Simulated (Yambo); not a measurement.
System: rocksalt MgS, space group Fm-3m (No. 225), 2 atoms in the primitive cell; cubic a = 5.203 Å. Starting point: PBE, PseudoDojo 0.4.1 SR PBE standard, no spin polarisation, no spin-orbit coupling, 6×6×6 k mesh, 1143 eV cutoff, fixed occupations (Yambo). Many-body step: G0W0 with frequency dependence of W plasmon pole, bands in the response 308, bands in the self-energy 308, cutoff of the response matrix 6 Ry and cutoff of exchange and Vxc 84 Ry.

In PBE the smallest gap over these k points is 2.79 eV, with direct gaps of 3.71 eV at Γ and 4.46 eV at X.

What does G0W0 give?

Answer. Over the k points that were corrected, the smallest gap goes from 2.79 eV in PBE (Γ to X) to 4.35 eV in G0W0 (Γ to X), a change of +1.56 eV (+56 %). Counted from the valence top, the lowest empty level moves by +1.62 eV at Γ and +1.56 eV at X: a spread of 0.06 eV on a mean of 1.59 eV, so one scissor shift describes this level well. Only two empty levels a point were corrected, so a higher one could drop under them. The top filled level also moves against the valence top, by −0.12 eV at X. The quasiparticle weight (renormalisation factor) lies between 0.78 and 0.82 for the top filled and first empty levels.

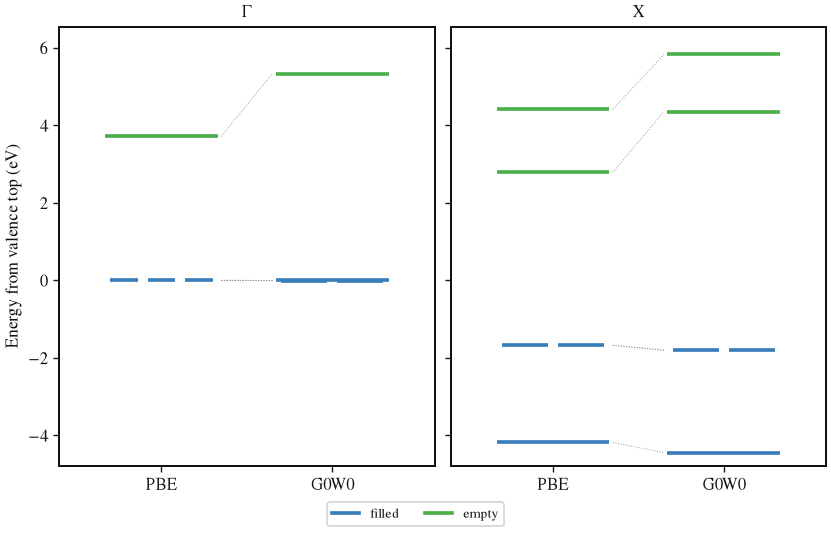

Levels at Γ and X in PBE and in G0W0, each set counted from its own valence top. Only the states that were corrected are drawn, so degenerate partners can be missing.

```csv
k point,PBE direct gap (eV),G0W0 direct gap (eV)
Γ,3.71,5.33
X,4.46,6.15
```

The k mesh is thin for GW. Bands, cutoffs and mesh are finite, so these values aren't at the basis limit.

The Yambo run behind this (2 atoms in its input) took 3.7 min of wall time on one thread of Arm Neoverse V1. The host was shared, so the time is rough. The ground-state run before it isn't counted.
